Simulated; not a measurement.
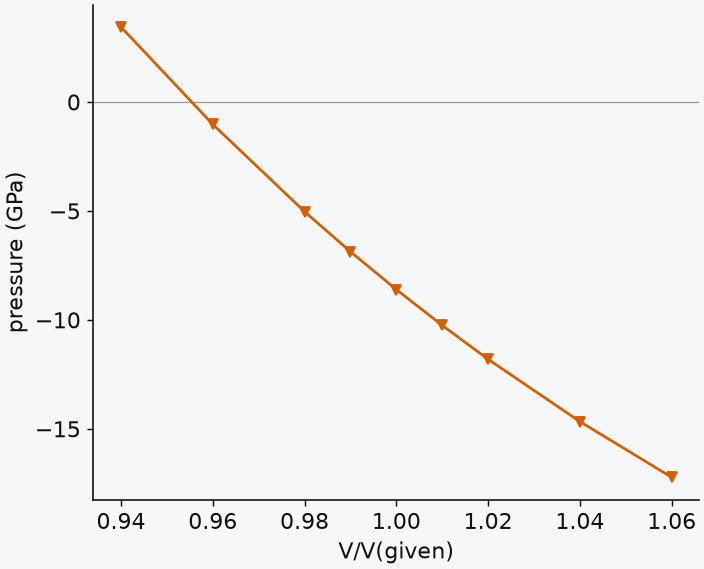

The plot gives the computed pressure against V/V(given).

Calculation: periodic Kohn-Sham DFT of a crystal at fixed atoms, scaled to the stated factor times the given cell; pressure positive in compression. Level: PBEsol.

For which of these solids was it computed?
A. CdTe, Cmcm (No. 63), 28.9 Å³/atom
B. CuCl, P6_3mc (No. 186), 21.3 Å³/atom
C. ZrIr, Pm-3m (No. 221), 18.3 Å³/atom

C, ZrIr: pressure from −17.2 GPa to 3.5 GPa. The others give: CuCl, pressure from −7.277 GPa to −3.715 GPa; CdTe, pressure from −5.158 GPa to −0.326 GPa.

For CdTe, limits of the calculation: field gradient without spin-orbit coupling on heavy atoms; no gap: field gradients move with the k mesh; no spin-orbit coupling on heavy atoms; the volumes run don't bracket the minimum of the energy, so any equilibrium value is extrapolated; the atomic fractions, and in a volume scan the shape, are frozen while scaling, which makes layered, chain and framework solids too stiff.

For CuCl, limits of the calculation: small gap, it may come from the mesh; the volumes run don't bracket the minimum of the energy, so any equilibrium value is extrapolated; the atomic fractions, and in a volume scan the shape, are frozen while scaling, which makes layered, chain and framework solids too stiff.

For ZrIr, limits of the calculation: no spin-orbit coupling on heavy atoms.

Cost: 26 timed runs behind this (inputs of 2 to 4 atoms) took 7.3 to 77 s of wall time each (median 20 s), on one thread of various Arm Neoverse and Intel Xeon processors. Launch command of the longest: `dft run input.yaml --threads 1 --pin off --max-ram 6144MiB --backend cpu --events-out ev --progress --plain --runs-dir out`. The hosts were shared, and the program was a development build.
